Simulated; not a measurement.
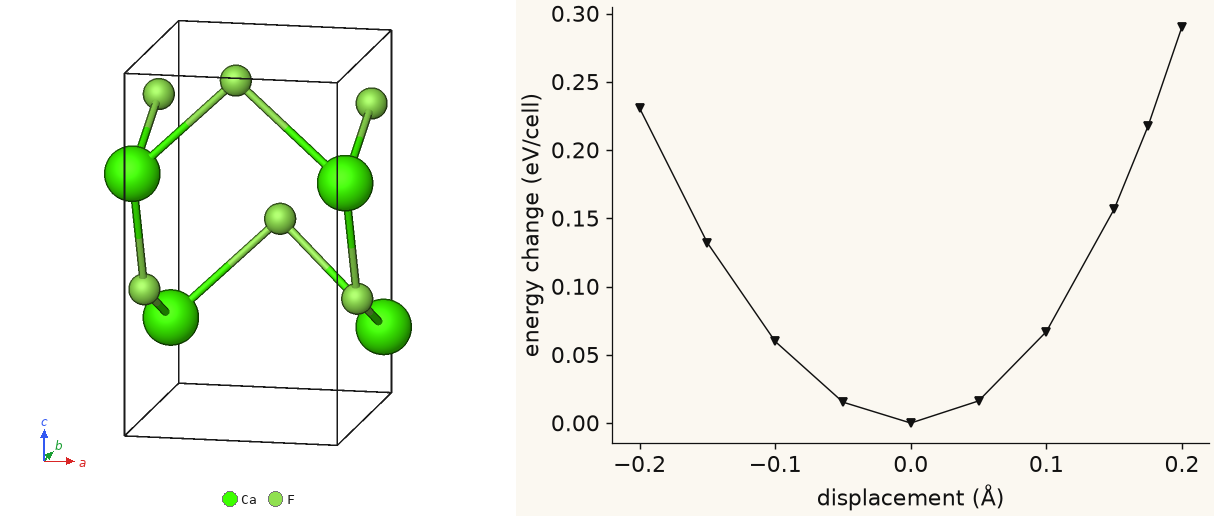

The plot gives the computed energy change against displacement for CaF₂, space group Pmc2_1 (No. 26). The cell is drawn beside the plot.

The given structure:
```yaml
crystal:
  lattice:
    - [3.39099, 0.00000, 0.00000]
    - [0.00000, 4.04540, 0.00000]
    - [0.00000, 0.00000, 5.77515]
  atoms:
    - { symbol: Ca, position: [0.00000, 0.14416, 0.70220] }
    - { symbol: Ca, position: [0.00000, 0.85584, 0.20220] }
    - { symbol: F, position: [0.50000, 0.09140, 0.97979] }
    - { symbol: F, position: [0.00000, 0.63299, 0.85101] }
    - { symbol: F, position: [0.00000, 0.36701, 0.35101] }
    - { symbol: F, position: [0.50000, 0.90860, 0.47979] }
```

Method: all atoms of one element of a crystal moved along a line, all else fixed, by plane-wave density functional theory with PAW datasets, free energies less that of the undisturbed cell, pressure positive in compression; scalar-relativistic. Level: LDA, no spin polarisation.

- wave cutoff: 420 eV
- k mesh: 8×6×4
- occupations: Gaussian
- smearing width: 0.05 eV
- k shift: (0, 0, 0) (mesh steps)
- start: relaxed
- moved element: F
- direction: (0, 0, 1) (Cartesian unit vector)

From this curve and the settings, what does the calculation give for the force along the direction (sum over moved atoms), pressure and gap on the k mesh at the same points?

The force along the direction (sum over moved atoms) falls from 2.24 eV/Å at displacement −0.200 Å to −3.16 eV/Å at 0.200 Å, and changes sign near 0.000 Å. The pressure goes from 2.494 GPa at displacement −0.200 Å to 2.316 GPa at 0.200 Å, not monotonically, with a low of −0.004 GPa at 0.000 Å. The gap on the k mesh stays open and runs from 6.483 eV at displacement −0.200 Å to 6.386 eV at 0.200 Å, with its least value, 6.258 eV, at 0.000 Å.

| displacement (Å) | force along the direction (sum over moved atoms) (eV/Å) | pressure (GPa) | gap on the k mesh (eV) |
| --- | --- | --- | --- |
| −0.200 | 2.24 | 2.494 | 6.483 |
| −0.150 | 1.71 | 1.476 | 6.396 |
| −0.100 | 1.17 | 0.710 | 6.328 |
| −0.050 | 0.60 | 0.212 | 6.282 |
| 0.000 | 0.00 | −0.004 | 6.258 |
| 0.050 | −0.66 | 0.080 | 6.259 |
| 0.100 | −1.39 | 0.482 | 6.281 |
| 0.150 | −2.21 | 1.220 | 6.325 |
| 0.175 | −2.67 | 1.722 | 6.353 |
| 0.200 | −3.16 | 2.316 | 6.386 |

Time and hardware: 10 of the runs behind this (LDA single point; inputs of 6 atoms) took 21 to 43 s of wall time each (median 25 s), on one thread of Intel Xeon at 2.5 GHz (Skylake/Cascade Lake). Launch command: `dft run input.yaml --threads 1 --pin off --max-ram 2560MiB --backend cpu --events-out ev --progress --plain --runs-dir out`. The hosts were shared, and the program was a development build.
